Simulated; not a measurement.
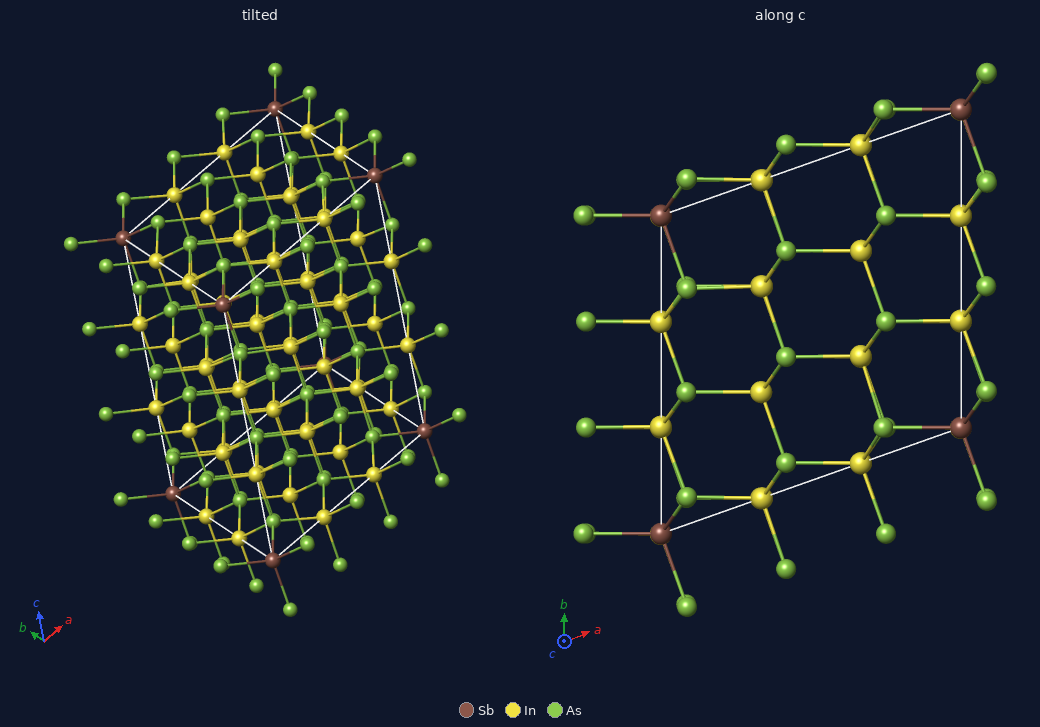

An orthographic ball-and-stick view of the structure, slightly off an axis and along the c axis. The wireframe shows the simulation cell. Some atoms of the next cells are drawn as well.

Cell constants: a = 12.804 Å, b = 12.804 Å, c = 12.804 Å, α = 60.00°, β = 60.00°, γ = 60.00°.

Bond cut-offs: As–In up to 3.29 Å, As–Sb up to 3.35 Å (cut-off distances).

The composition is In$_{26}$SbAs$_{27}$.

Q: What kind of lattice is this?

A: Face-centred cubic.

Q: What is the coordination of Sb?

A: Four As in a tetrahedral arrangement at about 2.7 Å.

Q: What lies around In?

A: Each In has four As in a tetrahedral arrangement at about 2.6 Å.

Q: Does the bonding give isolated units, chains, sheets or a framework?

A: The bonds build a three-dimensional framework.

Starting structure: a structure as deposited in the Crystallography Open Database, repeated into a supercell with a point defect put in. The atoms were relaxed in a fixed cell with DFT, PBE, plane-wave PAW, scalar-relativistic.

At this level of theory the cell isn't at rest (compressed, at 5 GPa), so its distances can differ from those at equilibrium, the more so the softer the solid.

Time and hardware: a run of the calculation behind this (54 atoms in its input) took 7 min of wall time on 4 threads of Arm Neoverse V1, with a peak memory of 4.7 GiB. Launch command: `dft run input.yaml --threads 4 --pin off --max-ram 8192MiB --backend cpu --events-out ev --progress --plain --runs-dir out`. The host was shared with other jobs. The program was a development build.
